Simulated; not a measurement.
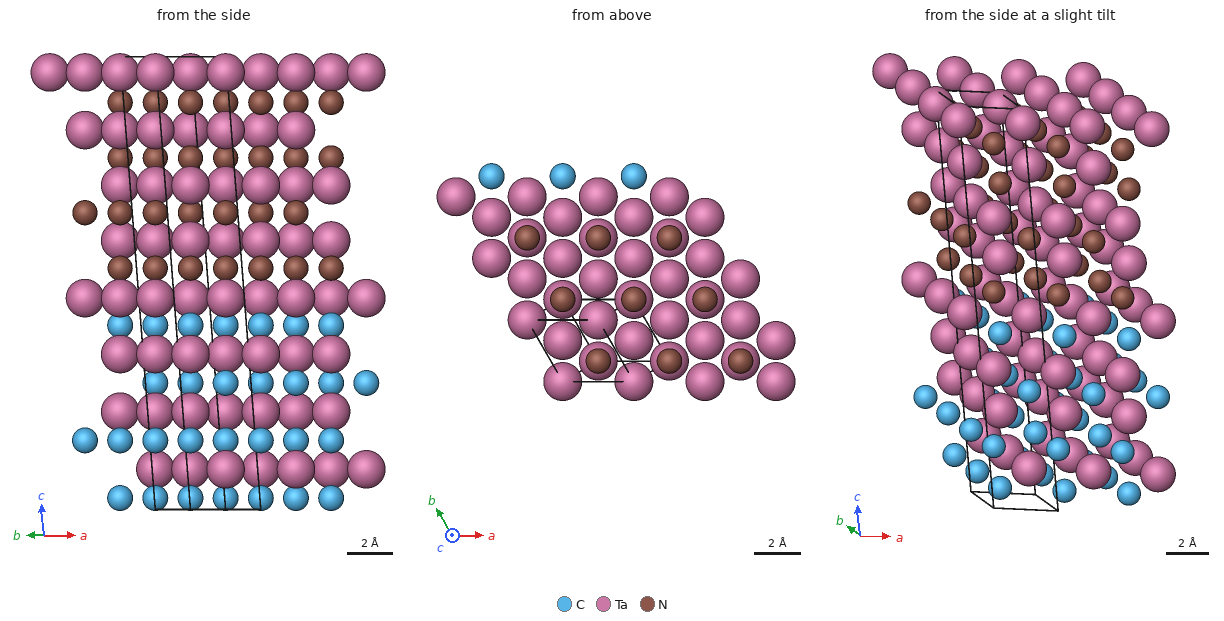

A spheres-only picture of a periodic stack of two materials, seen from the side, from above and from the side at a slight tilt; the box is the simulation cell in a reduced setting, and 3×3 cells are drawn in the plane (a layer on the cell's face shows at both ends).

**Which crystals and which planes make up the interface?**

TaC (1 1 1) (Fm-3m, 8 atoms) and TaN (1 1 1) (Fm-3m, 8 atoms).

**Give the in-plane cell and the period of the stack.**

The in-plane vectors are 3.14 and 3.14 Å long, those of TaC, to which TaN is strained; the stack repeats after 20.2 Å.

The atoms and the stacking vector were relaxed with the program, DFT PBEsol, scalar-relativistic, plane waves, PAW, the in-plane cell held. The two parents, named as they started, are listed structures, not always the stable forms, and thin layers can change their stacking on relaxation.

Timing: the PBEsol cell relaxation behind this (16 atoms in its input) took 8.1 min (wall time) on 2 threads of Arm Neoverse V2, with a peak memory of 1.1 GiB. The host was shared, and the program was a development build.
